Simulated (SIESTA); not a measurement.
# A series of single points on MgO2

System: MgO2 (Pa-3, 12 atoms in the cell).
Method: Kohn-Sham DFT of a periodic cell, PBEsol, PseudoDojo 0.4 standard, converted to PSML, no spin polarisation (SIESTA 5.4.2).

The 7 runs differ only in the geometry, by an even scaling of the cell at fixed fractional positions. The structure derives from a Materials Project entry.

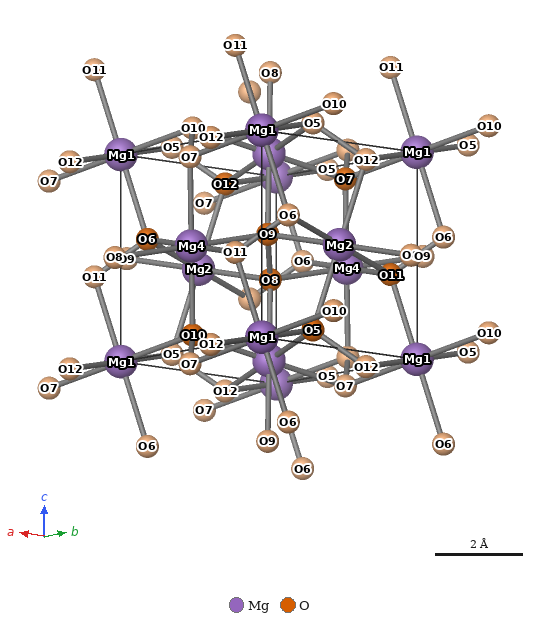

Figure 1. The structure of run 4 (ball-and-stick view of the cell of the calculation, seen at an oblique angle; neighbours outside the cell are drawn fainter; atoms are numbered from 1 in the order of the input). An atom can appear more than once, as a periodic image.

**Input of run 4**
```
SystemName                      MgO2
SystemLabel                     MgO2
NumberOfSpecies                 2
NumberOfAtoms                   12
%block ChemicalSpeciesLabel
  1  12 Mg
  2   8 O
%endblock ChemicalSpeciesLabel

LatticeConstant                 1.0 Ang
%block LatticeVectors
     4.8286124700     0.0000000000     0.0000000000
     0.0000000000     4.8286124700     0.0000000000
     0.0000000000     0.0000000000     4.8286124700
%endblock LatticeVectors
AtomicCoordinatesFormat         Fractional
%block AtomicCoordinatesAndAtomicSpecies
     0.0000000000     0.0000000000     0.0000000000  1  Mg
     0.5000000000     0.0000000000     0.5000000000  1  Mg
     0.5000000000     0.5000000000     0.0000000000  1  Mg
     0.0000000000     0.5000000000     0.5000000000  1  Mg
     0.5894244400     0.9105755600     0.0894244400  2  O
     0.9105755600     0.0894244400     0.5894244400  2  O
     0.0894244400     0.5894244400     0.9105755600  2  O
     0.4105755600     0.4105755600     0.4105755600  2  O
     0.5894244400     0.5894244400     0.5894244400  2  O
     0.9105755600     0.4105755600     0.0894244400  2  O
     0.0894244400     0.9105755600     0.4105755600  2  O
     0.4105755600     0.0894244400     0.9105755600  2  O
%endblock AtomicCoordinatesAndAtomicSpecies

%block kgrid.MonkhorstPack
    4   0   0  0.0
    0   4   0  0.0
    0   0   4  0.0
%endblock kgrid.MonkhorstPack
XC.Functional                   GGA
XC.Authors                      PBEsol
PAO.BasisSize                   DZP
PAO.EnergyShift                 0.003 Ry
Mesh.Cutoff                     800 Ry
OccupationFunction              FD
ElectronicTemperature           0.05 eV
MaxSCFIterations                120
SCF.MustConverge                false
SCF.Mixer.Method                Pulay
SCF.Mixer.Weight                0.25
SCF.Mixer.History               8
SCF.DM.Tolerance                5.0e-05
SCF.H.Tolerance                 1.0e-03 eV
WriteForces                     true
Charge.Mulliken                 end
%block PAO.Basis
  Mg 4
  n=2 0 2
    2.604 0.000
  n=3 0 2
    8.229 0.000
  n=2 1 2
    2.943 0.000
  n=3 1 1
    8.229
%endblock PAO.Basis
```

Command:
```bash
siesta MgO2.fdf > MgO2.out 2>&1
```

Lattice vectors (Å) and fractional positions of run 4:
```
   4.828612    0.000000    0.000000
   0.000000    4.828612    0.000000
   0.000000    0.000000    4.828612
Mg  0.000000  0.000000  0.000000
Mg  0.500000  0.000000  0.500000
Mg  0.500000  0.500000  0.000000
Mg  0.000000  0.500000  0.500000
O   0.589424  0.910576  0.089424
O   0.910576  0.089424  0.589424
O   0.089424  0.589424  0.910576
O   0.410576  0.410576  0.410576
O   0.589424  0.589424  0.589424
O   0.910576  0.410576  0.089424
O   0.089424  0.910576  0.410576
O   0.410576  0.089424  0.910576
```

Run 5 differs from it as follows:
```diff
-     4.8286124700     0.0000000000     0.0000000000
-     0.0000000000     4.8286124700     0.0000000000
-     0.0000000000     0.0000000000     4.8286124700
+     4.8605909680     0.0000000000     0.0000000000
+     0.0000000000     4.8605909680     0.0000000000
+     0.0000000000     0.0000000000     4.8605909680
```

**Results, with one run withheld**

```tsv
run	volume per atom (Å³)	free energy per atom, from the lowest run given (meV)	pressure (GPa)	gap on the mesh (eV)
1	8.819	34.57	15.16	4.09
2	9.007	19.29	11.02	3.97
3	9.194	8.62	7.27	3.85
4	9.382	2.12	3.88	3.73
5	9.569	?	?	?
6	9.757	0.00	−1.90	3.52
7	9.945	3.77	−4.49	3.42
```

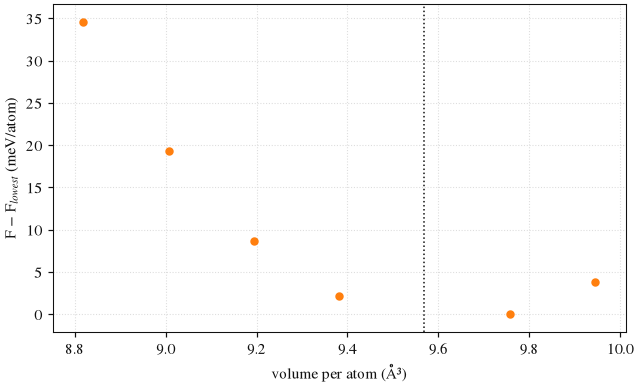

Figure 2. Free energy per atom of the runs given; the dotted line marks run 5.

Estimate the energy of run 5 from the others.

A cubic polynomial in V^(−2/3) (the Birch–Murnaghan form), fitted to the 6 runs given, misses them by at most 0.02 meV per atom. With x = V^(−2/3) − 0.22553 Å⁻², it reads F = 3.3192 + 1818.3 x + 2.009e+05 x² + 5305.2 x³ (meV per atom). At run 5 it gives −0.65 meV per atom, and the run itself gives −0.63. The slope of the fit gives a pressure −dF/dV of 0.86 GPa there, and the run prints 0.87 GPa. The fit has its minimum at 9.625 Å³ per atom, where V d²F/dV² gives 145 GPa. Cell shape and fractional positions are held, so this is the stiffness under even scaling; the relaxed bulk modulus wasn't computed. The gap on the mesh goes, without turning, from 4.09 eV in run 1 to 3.42 eV in run 7; run 5 has 3.62 eV. These are gaps of this functional on this mesh, which can miss the band edges; they aren't the measured gap.

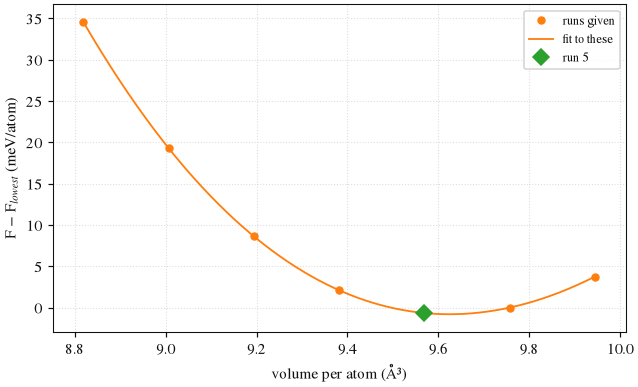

Figure 3. The fit and the withheld run.

**Some lines of the output (run 5)**
```
[...]
outcell: Cell volume (Ang**3)        :    114.8331
stepf: Fermi-Dirac step function
siesta: Etot    =    -10040.465246
siesta: FreeEng =    -10040.465246
        iscf     Eharris(eV)        E_KS(eV)     FreeEng(eV)     dDmax    Ef(eV) dHmax(eV)
siesta: E_KS(eV) =           -10043.7803
siesta: E_KS - E_eggbox =    -10043.7803
siesta: Etot    =    -10043.780280
siesta: FreeEng =    -10043.780280
siesta:         Fermi =      -5.717096
siesta: Cell volume =        114.833136 Ang**3
    Orbital volume contribution        =           6.409167 eV
```

Notes: Points of doubt noted for this run: mulliken charges of long orbitals. With a small basis of atomic orbitals these values can differ much from converged plane-wave results.

Time and hardware: 7 timed runs behind this (PBEsol single point; inputs of 12 atoms) needed 1.9 to 2.3 min of wall time each (median 2.1 min), on one thread of Arm Neoverse V1. The hosts were shared, so the times are rough.
